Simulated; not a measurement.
System: CuI.

Input file:

```
crystal:
  lattice:
    - [4.09019619, 0.0, 0.0]
    - [0.0, 4.09019619, 0.0]
    - [0.0, 0.0, 6.55145804]
  atoms:
    - { symbol: Cu, position: [0.5, 0.5, 0.0] }
    - { symbol: Cu, position: [0.0, 0.0, 0.0] }
    - { symbol: I, position: [0.5, 0.0, 0.25696564] }
    - { symbol: I, position: [0.0, 0.5, 0.74303436] }
basis:
  ecutwfc: 420
kpoints:
  mp_grid: { grid: [8, 8, 4] }
hamiltonian:
  xc: pbesol
scf:
  occupations: { method: gaussian, width: 0.02 }
output:
  forces: true
  stress: true
  eigenvalues: true
  write_density: true
  write_potential: true
  elf: true
  volumetric_format: npy
relax:
  adjacent_minimum: "off"
  f_tol: 0.005
  max_steps: 80
  cell: { stress_tol: 0.05 }
```

Run with:

```sh
dft run input.yaml --threads 1 --pin off --max-ram 2560MiB --backend cpu --events-out ev --progress --plain --runs-dir out
```

Below, planes, directions and counts refer to the conventional cell (a = 4.00 Å, b = 4.00 Å, c = 6.48 Å, α = 90.00°, β = 90.00°, γ = 90.00°).

The fields are those of the relaxed geometry.

Space group P4/nmm; a cell that goes back to a database of computed crystals (as listed there, or changed since), not necessarily the ambient phase; computed without spin polarisation.

Method: DFT PBEsol, scalar-relativistic, plane waves, PAW.

Q: What will maps of the valence pseudo-density and electron localisation function show?

A: Cu–I (2.62 Å): ρ is about 0.4 e/Å³ halfway, with its minimum of 0.36 e/Å³ about 1.1 Å from Cu; the ELF is about 0.50 at the midpoint.

Q: Does the calculation make it a metal, or give it a gap?

A: It is gapped, with a Kohn–Sham gap of 1.5 eV on the k-point mesh, an upper bound to the gap of this method.

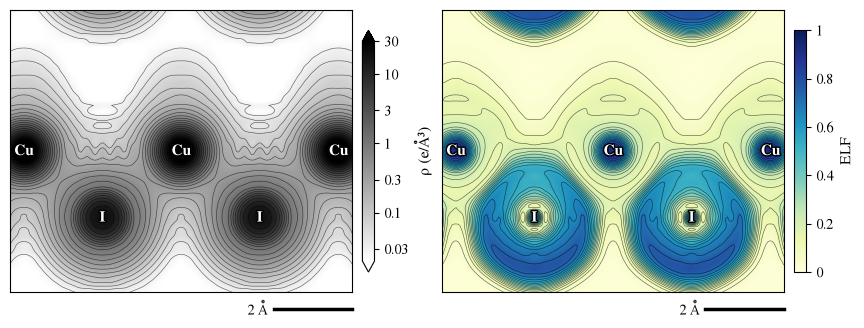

Computed valence pseudo-density and electron localisation function on the (010) plane of the conventional cell, in this order. 

A run of the PBEsol cell relaxation behind this (4 atoms in its input) took 32 s on one thread of Intel Xeon 6975P-C (Granite Rapids), with a peak memory of 0.55 GiB. The host was shared, and the program was a development build.
